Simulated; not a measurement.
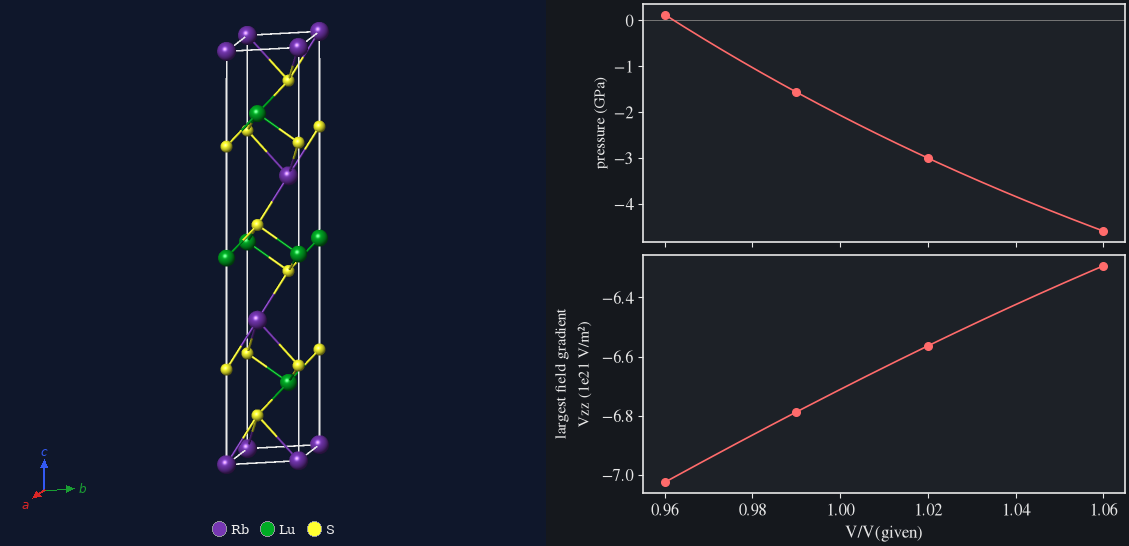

The picture above shows the pressure and largest field gradient Vzz against V/V(given) for RbLuS₂, space group R-3m (No. 166). The conventional cell is drawn beside the plot.

The given structure:
```
Rb Lu S
1.0
     1.99550    1.15210    7.61270
    -1.99550    1.15210    7.61270
     0.00000   -2.30420    7.61270
Rb Lu S
1 1 2
Direct
  0.00000 0.00000 0.00000
  0.50000 0.50000 0.50000
  0.23030 0.23030 0.23030
  0.76970 0.76970 0.76970
```

Method: periodic Kohn-Sham DFT of a crystal at fixed atoms, scaled to the stated factor times the given cell; pressure positive in compression. Level: PBEsol.

method all-electron PAW; relativity scalar; k mesh 9×9×9; occupations Fermi–Dirac; smearing width 0.01 eV; nucleus Gaussian.

V(given) is 26.25 Å³/atom.

> How does the pressure vary with V/V(given)?

It falls from 0.129 GPa at V/V(given) 0.96 to −4.596 GPa at 1.06, and changes sign near 0.96.

> Read off the course of the largest field gradient Vzz.

It rises from −7.026 1e21 V/m² at V/V(given) 0.96 to −6.293 1e21 V/m² at 1.06.

Note: field gradient without spin-orbit coupling on heavy atoms; no spin-orbit coupling on heavy atoms; the atomic fractions, and in a volume scan the shape, are frozen while scaling, which makes layered, chain and framework solids too stiff.

Timing: 4 timed runs behind this (inputs of 4 atoms) needed 53 to 56 s of wall time each, on one thread of Arm Neoverse V1. Launch command: `dft run input.yaml --threads 1 --pin off --max-ram 4096MiB --backend cpu --events-out ev --progress --plain --runs-dir out`. The hosts were shared, so the times are rough. The program was a development build.
